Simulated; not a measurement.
**Single-point calculation of Zr3Al**

- system: Zr3Al (4 atoms in the cell)
- method: DFT PBE+D3(BJ)+ATM, scalar-relativistic, plane waves, PAW, no spin polarisation

The structure derives from an entry of the Crystallography Open Database. It belongs to a series of runs on one base structure; here: input drawn at random. Figures and captions count atoms from 1; the log counts them from 0 in places.

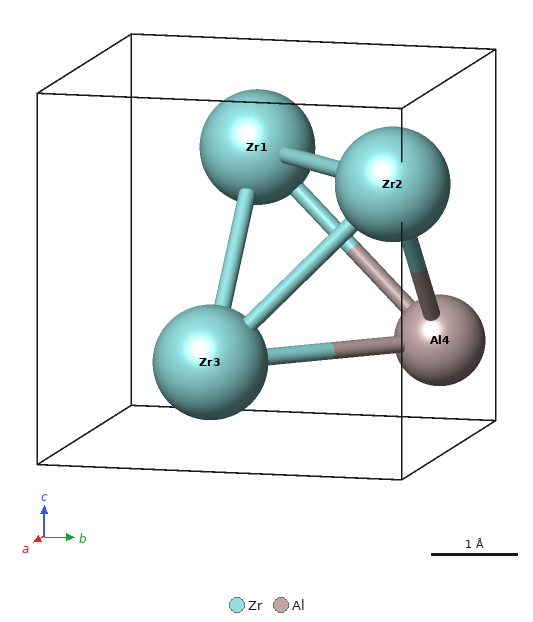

Fig. 1: The input geometry (ball-and-stick view of the cell of the calculation, seen slightly off an axis; atoms are numbered from 1 in the order of the input). Near neighbours in the crystal (not all of them lie inside the picture): Zr has 4 Al at 3.11 Å and 8 Zr at 3.11 Å; Al has 12 Zr at 3.11 Å.

The input
```yaml
crystal:
  lattice:
    - [4.3917, 0.0, 0.0]
    - [0.0, 4.3917, 0.0]
    - [0.0, 0.0, 4.3917]
  atoms:
    - { symbol: Zr, position: [0.383, 1.445, 0.775] }
    - { symbol: Zr, position: [0.883, 0.945, 0.775] }
    - { symbol: Zr, position: [0.883, 1.445, 0.275] }
    - { symbol: Al, position: [0.383, 0.945, 0.275] }
basis:
  ecutwfc: 420
kpoints:
  mp_grid: { grid: [4, 4, 4] }
hamiltonian:
  xc: pbe
  dispersion: d3bjatm
scf:
  occupations: { method: methfessel_paxton, width: 0.1 }
  n_extra_bands: 12
output:
  forces: true
  stress: true
  eigenvalues: true
```

Run on 1 thread of an Arm (aarch64) CPU, shared host.

Run as:
```bash
dft run input.yaml --threads 1 --pin off --max-ram 1331MiB --backend cpu --events-out ev --progress --plain --runs-dir out
```

Output
```
scf.n_extra_bands = 12 over 20 filled bands (N_el = 39.0): the run solves 32 bands
Engine: dft, aarch64-unknown-linux-gnu
Pseudopotentials: kind: paw
Pseudopotential: Zr, paw, valence charge 12, recommended cutoff 420 eV (normal), Zr.paw
Pseudopotential: Al, paw, valence charge 3, recommended cutoff 420 eV (normal), Al.paw
Functional definition: PBE
  parameter kappa = 0.804
  parameter beta = 0.06672455060314922
  exchange = pbe_x(kappa = kappa, mu = beta*pi^2/3)
  correlation = pbe_c(beta = beta)
Crystal: 4 atoms, lattice volume = 84.703 Å³
Basis set: ecut = 420 eV, 1647 PW (Γ), exchange–correlation on 60×60×60 points (8 copies of the dense FFT grid, shifted against one another)
Bands: 32, of which v1, the nominal top of the filled ones, is band 20 counted from 1 (19 counted from 0)
Symmetry: 48 space group operations
Space group: Pm-3m (ITA 221), of the structure as read, at distance tolerance 4.4e-5 Å
k-points: 10 of 64
Non-local potential: Zr, projectors of the file, l = 0: 3, l = 1: 2, l = 2: 2, l = 3: 2
Non-local potential: Al, projectors of the file, l = 0: 2, l = 1: 2, l = 2: 1
PAW form: soft (Blöchl's): semilocal exchange-correlation on the pseudo side does not see the compensation charge
PAW one-centre angular grid: Zr, 590 points (default); XC on 64 Gauss nodes
PAW one-centre angular grid: Al, 110 points (default); XC on 64 Gauss nodes
Initial density: superposition of atomic densities (neutral atoms: chi_scale 0, normalization atom), corrected by the library's trained network
Initial wavefunctions: pseudopotential atomic-orbital guess
Functional: x = pbe(κ = 0.804, μ = 0.2195149727645171), c = pbe(β = 0.06672455060314922)
SCF iter   1: F=—  HF=-13091.992500 eV  |F-HF|=—  |Δ(HF+E_count)|=         —  Δρ=2.01e-3  dr2=2.19e-3  ethr=1.77e-3  ⟨swp⟩=5.7  Hψ=1210  notcnv=0  defer=1
preconditioner: auto → Kerker (q_TF=auto, 2.397 Å⁻¹)  [metal: Δε(μ)=0.043 eV  Ē_g=5.374 eV  σ=0.100 eV  W_gap=0.34  n_scr=18 (ndim 8)  ℏωp=15.6 eV  f_vac=0.000  D(μ)=9.14/eV (n_scr^D=122)]
SCF iter   2: F=—  HF=-13091.992779 eV  |F-HF|=—  |Δ(HF+E_count)|=   2.79e-4  S|Δr|=    0.00e0  Δρ=1.20e-3  dr2=8.99e-4  ethr=5.62e-6  ⟨swp⟩=2.1  Hψ=570  notcnv=0  defer=1
SCF iter   3: F=—  HF=-13091.992869 eV  |F-HF|=—  |Δ(HF+E_count)|=   9.03e-5  S|Δr|=    0.00e0  Δρ=1.43e-4  dr2=2.21e-5  ethr=2.30e-6  ⟨swp⟩=2.0  Hψ=329  notcnv=0  defer=1
SCF iter   4: F=—  HF=-13091.992812 eV  |F-HF|=—  |Δ(HF+E_count)|=   5.71e-5  S|Δr|=    0.00e0  Δρ=5.65e-5  dr2=1.91e-6  ethr=5.66e-8  ⟨swp⟩=2.0  Hψ=371  notcnv=0  defer=1
SCF iter   5: F=-13091.992812 eV  HF=-13091.992812 eV  |F-HF|=3.56e-8  |Δ(HF+E_count)|=   2.04e-7  S|Δr|=    0.00e0  Δρ=8.26e-6  dr2=5.44e-8  ethr=2.56e-10  ⟨swp⟩=6.2  Hψ=1310  notcnv=0
SCF 1 converged in 5 iterations: F = -13091.992812 eV  dr2 = 5.44e-8
  greatest PAW one-centre occupation: 0.996 electrons in one spin orbital (limit 2), on the Zr atom at site 0 (counted from 0), in its partial waves of l = 0
SCF converged after 5 iterations
Stability not checked: this state was not tested for a lower state beside it, because cold or Methfessel-Paxton smearing, or corrected tetrahedra, fill the levels in a way that the test cannot read (fill_not_monotonic; see scf.lower_state_search)
Free energy (F): -13091.992812 eV
Harris-Foulkes:  -13091.992812 eV  (|F-HF|=3.56e-8)
Internal energy: -13091.982903 eV  (E = F + TS)
E sigma→0 (E₀):  -13091.990335 eV
Entropy (-TS):   -0.009909 eV (-2.477 meV/atom)
Fermi energy:    12.748133 eV
--- Per-component energies (eV) ---
  E_band       = -298.497304
  E_kinetic    = 1022.454511
  E_local      = -2129.182987  (includes V_loc(G=0)·N_el)
  E_nonlocal   = 252.481006
  E_hartree    = 701.732742
  E_xc         = -524.810145
  E_vxc        = -601.961928  (∫ρ·V_xc dr)
  E_paw        = -9330.134950  (= ΣΔE_a)
  E_vpaw       = -245.749614  (= ΣTr[D̂ρ^β])
  E_aug_tail   = 0.000073  (compensation charges beyond the density's cutoff)
  E_ewald      = -3082.710811
  E_disp       = -1.812343  (pairwise vdW)
  E_smearing   = -0.009909  (= −TS)
  E_closure    = 0.000000  (closes the sum)
  Σ components = -13091.992812   (vs F -13091.992812, Δ=0.00e0)
--- Forces (eV/Å), atoms counted from 1 ---
  atom   1  Zr    -0.00000000     0.00000000     0.00000000
  atom   2  Zr    -0.00000000     0.00000000     0.00000000
  atom   3  Zr     0.00000000     0.00000000     0.00000000
  atom   4  Al    -0.00000000     0.00000000     0.00000000
  max |Σ_I F_I| component: 4.03e-23 eV/Å
--- Stress (GPa, compression-positive) ---
       -4.110323      -0.000000       0.000000
       -0.000000      -4.110323       0.000000
        0.000000       0.000000      -4.110323
  P = ⅓ Tr σ = -4.1103 GPa (-41.103 kbar)
--- Band table (eV; the first three rows and the last of 10) ---
  k-point 0: bands = ["-35.7216", "-35.5180", "-35.5180", "-14.1125", "-14.1125", "-14.1125", "-13.6062", "-13.6062", "-13.6062", "-13.2594", "-13.2594", "-13.2594", "5.7641", "9.2356", "10.8329", "10.8329", "11.2468", "11.2468", "11.2468", "13.8792", "13.8792", "13.8792", "15.2168", "15.2168", "15.2168", "17.3162", "17.3162", "18.5521", "18.7055", "19.1642", "19.1642", "19.1642"]
  k-point 1: bands = ["-35.6958", "-35.5440", "-35.5176", "-14.0453", "-14.0453", "-14.0084", "-13.6345", "-13.6345", "-13.6173", "-13.3974", "-13.3056", "-13.3056", "6.3406", "9.6178", "10.2973", "11.3673", "11.3673", "11.4791", "11.5015", "13.4247", "13.4247", "13.6652", "14.6083", "16.0044", "16.0044", "16.2069", "17.1478", "17.5856", "18.0309", "18.0309", "18.2410", "19.1680"]
  k-point 2: bands = ["-35.6539", "-35.5861", "-35.5173", "-13.9508", "-13.9508", "-13.7957", "-13.6915", "-13.6915", "-13.6438", "-13.6283", "-13.3501", "-13.3501", "7.4000", "8.6942", "10.6850", "11.4122", "11.4122", "11.8603", "12.4930", "13.5667", "13.5667", "13.9408", "14.0434", "14.8071", "15.3684", "15.3684", "15.6994", "16.9775", "17.5440", "19.1718", "19.5247", "19.5247"]
  k-point 9: bands = ["-35.5844", "-35.5844", "-35.5844", "-14.3663", "-14.0751", "-14.0751", "-14.0751", "-13.3232", "-13.3232", "-13.3232", "-13.2519", "-13.2519", "7.3427", "10.5585", "10.5585", "10.5585", "12.1446", "12.1446", "12.1446", "13.7221", "13.7221", "13.7221", "14.5524", "14.9830", "14.9830", "14.9830", "16.0005", "16.0005", "17.8013", "18.5719", "18.5719", "18.5719"]
```

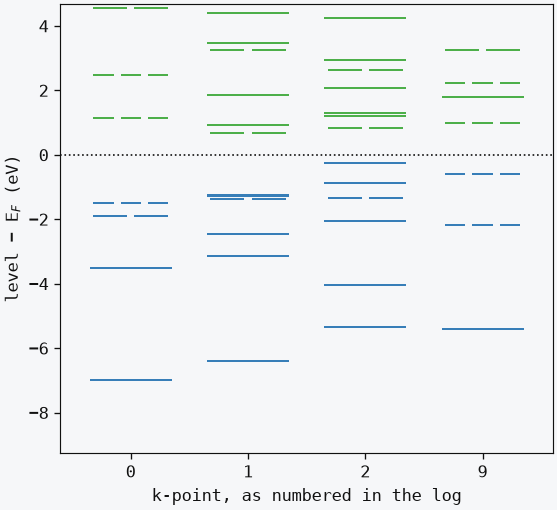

Fig. 2: Kohn–Sham levels near the Fermi level (dotted) at the few k-points that the log prints; levels within 0.02 eV of each other stand side by side. The system is metallic on the full mesh.

Results in brief

| quantity | value |
| --- | --- |
| outcome | converged |
| space group (tolerance 0.01 Å) | Pm-3m (221) |
| electrons treated | 39 |
| free energy | −13091.9928 eV |
| Fermi energy | 12.748 eV |
| gap on the k-point mesh | none (metallic) |
| pressure | −4.11 GPa |
| largest force (length of the vector) | under 0.001 eV/Å |
| wall time | 1.7 s |
| peak memory | 0.31 GiB |
